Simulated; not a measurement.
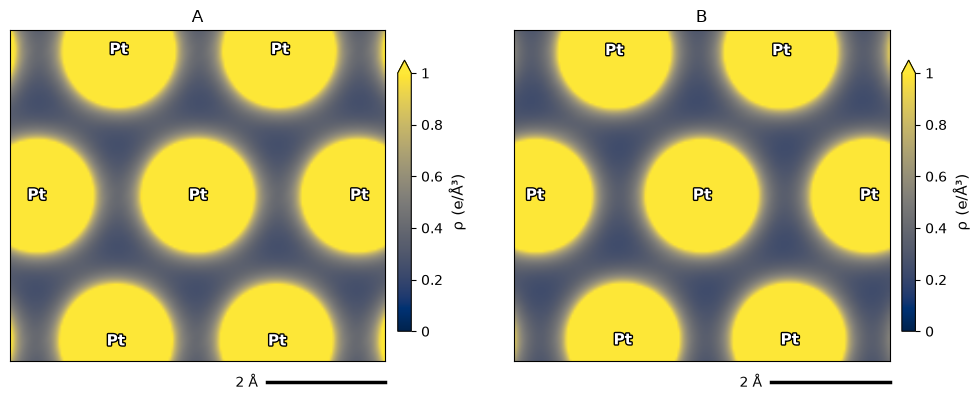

Pt. The valence electron density of two cells that differ in size and shape, on the (010) plane of each (indices in the axes of the calculation cell), at one length scale and on one colour scale; one has 15.3 and the other 16.0 Å³ an atom.

The calculation used an electronic-structure code, DFT LDA, scalar-relativistic, plane waves, PAW.

The larger cell:

```cif
data_structure
_symmetry_space_group_name_H-M 'P 1'
_symmetry_Int_Tables_number 1
_cell_length_a 2.8264
_cell_length_b 2.8636
_cell_length_c 2.7914
_cell_angle_alpha 59.960
_cell_angle_beta 61.288
_cell_angle_gamma 58.752
_cell_volume 15.96
loop_
_atom_site_label
_atom_site_type_symbol
_atom_site_fract_x
_atom_site_fract_y
_atom_site_fract_z
_atom_site_occupancy
Pt1 Pt 0.00000 0.00000 0.00000 1
```

The smaller cell: a = 2.729 Å, b = 2.807 Å, c = 2.830 Å, α = 57.92°, β = 60.61°, γ = 61.47°.

Which is the denser cell? Describe the effect of the change.

Answer. Panel A is the smaller cell, by 4 % in volume. From the larger cell to the smaller, the shortest Pt–Pt contact goes from 2.79 to 2.73 Å, and the density at its midpoint from 0.36 to 0.4 e/Å³; the pressure goes from −19 to −9 GPa.

Run times: of two timed runs behind this (LDA single point), the shorter took 6 s of wall time and the longer 6.3 s, on one thread of AMD EPYC 9R45 (Zen 5). Launch command: `dft run input.yaml --threads 1 --pin off --max-ram 2048MiB --backend cpu --events-out ev --progress --plain --runs-dir out`. The hosts were shared, and the program was a development build.
